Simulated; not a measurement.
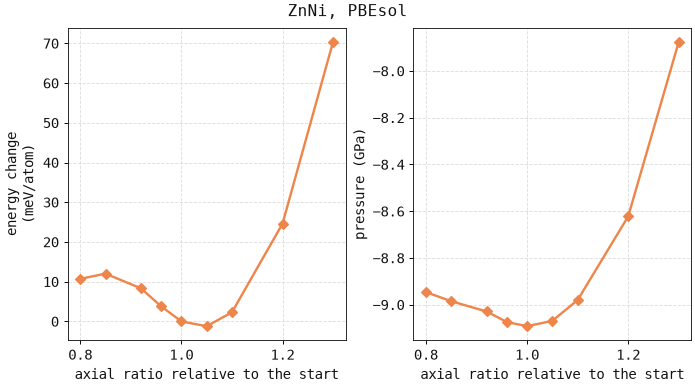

Method: deformation of a crystal at fixed volume, lengths along the axis scaled against those across it, fractional coordinates fixed, by plane-wave density functional theory with PAW datasets, free energies less that of the undisturbed cell, pressure positive in compression; scalar-relativistic. Level: PBEsol, no spin polarisation.

- wave cutoff: 420 eV
- k mesh: 20×20×16
- occupations: Gaussian
- smearing width: 0.15 eV
- k shift: (0, 0, 0) (mesh steps)
- start: as given
- path: tetragonal
- axis direction: (0, 0, 1) (Cartesian unit vector)

Starting cell:
```xyz
2
Lattice="2.7542 0.0000 0.0000 0.0000 2.7542 0.0000 0.0000 0.0000 3.2140" Properties=species:S:1:pos:R:3 pbc="T T T"
Zn    1.3771    1.3771    1.6070
Ni    0.0000    0.0000    0.0000
```

Figure. Energy change and pressure against relative axial ratio for ZnNi, space group P4/mmm (No. 123).

The energy change is 10.72 meV/atom at relative axial ratio 0.80 and 70.40 meV/atom at 1.30; the lowest computed point is at relative axial ratio 1.05 (−1.21 meV/atom); the curve passes over a maximum at 0.85 (12.02 meV/atom) and turns down again towards the edge of the range. The pressure goes from −8.946 GPa at relative axial ratio 0.80 to −7.875 GPa at 1.30, not monotonically, with a low of −9.092 GPa at 1.00.

Note: no spin polarisation, a magnetic state may lie lower; reference crystal is not relaxed; the atomic fractions, and in a volume scan the shape, are frozen while scaling, which makes layered, chain and framework solids too stiff.

Run times: 9 of the runs behind this (PBEsol single point; inputs of 2 atoms) needed 10 to 15 s of wall time each (median 11 s), on one thread of Arm Neoverse V2. Launch command: `dft run input.yaml --threads 1 --pin off --max-ram 2560MiB --backend cpu --events-out ev --progress --plain --runs-dir out`. The hosts were shared, and the program was a development build.
